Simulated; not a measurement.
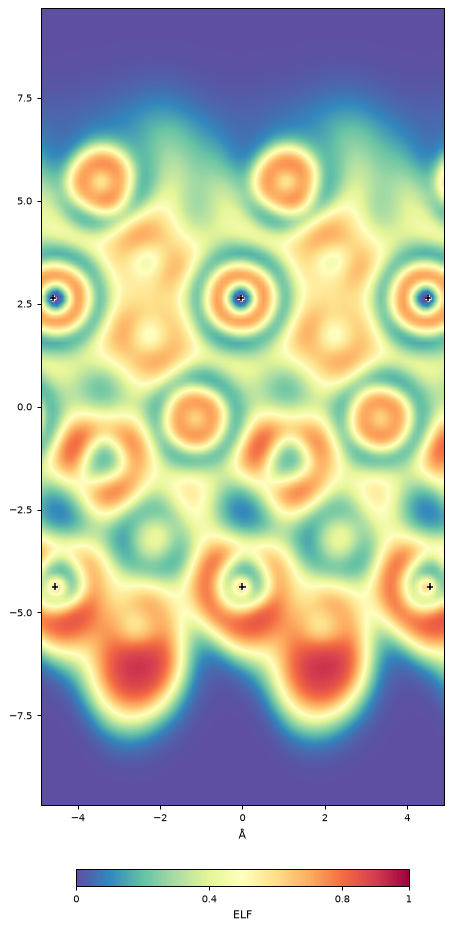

The ELF on a plane through atoms (crosses mark nuclei in the plane).

These are results of DFT PBE, scalar-relativistic, plane waves, PAW, not measurements.

Candidates:
A. LuSe (slab), a = 3.99 Å, b = 3.99 Å, c = 23.46 Å, α = 90.00°, β = 90.00°, γ = 90.00°. Built by placing these elements on a known structure type.
B. Si2W (slab), a = 3.23 Å, b = 4.55 Å, c = 25.95 Å, α = 90.00°, β = 90.00°, γ = 110.79°. 
C. HgF2 (slab), a = 3.99 Å, b = 3.99 Å, c = 21.41 Å, α = 90.00°, β = 90.00°, γ = 120.00°. 

> Which candidate gave the map?

Candidate B: Si2W on the (100) plane of the calculation cell, a cut from vacuum to vacuum, which holds Si and W.

Time and hardware: 3 timed runs behind this took 18 s to 4.5 min of wall time each, on 2 threads of various Arm Neoverse and Intel Xeon processors. Shared hosts; development build.
